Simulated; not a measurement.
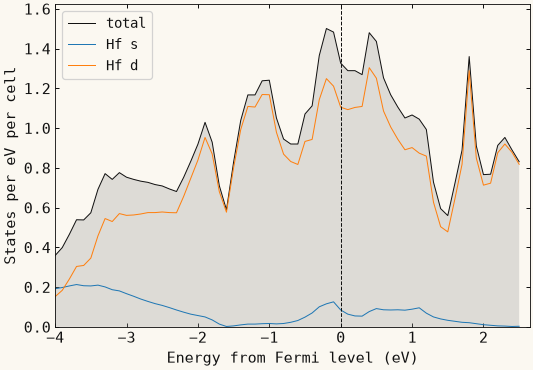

Density of states. Energies are counted from the Fermi level. The partial curves are projected on Löwdin-orthogonalised atomic shells.

Calculation on fcc Hf, space group Fm-3m (No. 225), 1 atom in the primitive cell; cubic a = 4.440 Å.

Method: r2SCAN with D4 dispersion, built-in PAW, spin-orbit coupling, no magnetisation, 10×10×10 k mesh in the self-consistent step, 500 eV cutoff, Methfessel-Paxton smearing of 0.05 eV.

What is the density of states at the Fermi level?

It is a metal. The density of states at the Fermi level is about 1.4 per eV and cell (mean within 0.25 eV).

Which states dominate at the Fermi level?

By projected weight, the states within 0.3 eV of the Fermi level are Hf d almost alone.

The density of states comes from the program's own step for it, whose mesh and broadening can differ from those of the self-consistent step. The PAW data sets were made with another functional. This isn't the form of Hf at room conditions, which is hcp.

Run time: the run behind this took 40 s of wall time on one thread of Arm Neoverse V1, with a peak memory of 0.48 GiB. The command was `dft run input.yaml --threads 1 --pin off --max-ram 2560MiB --backend cpu --events-out ev --progress --plain --runs-dir out`. The host was shared with other jobs. The program was a development build.
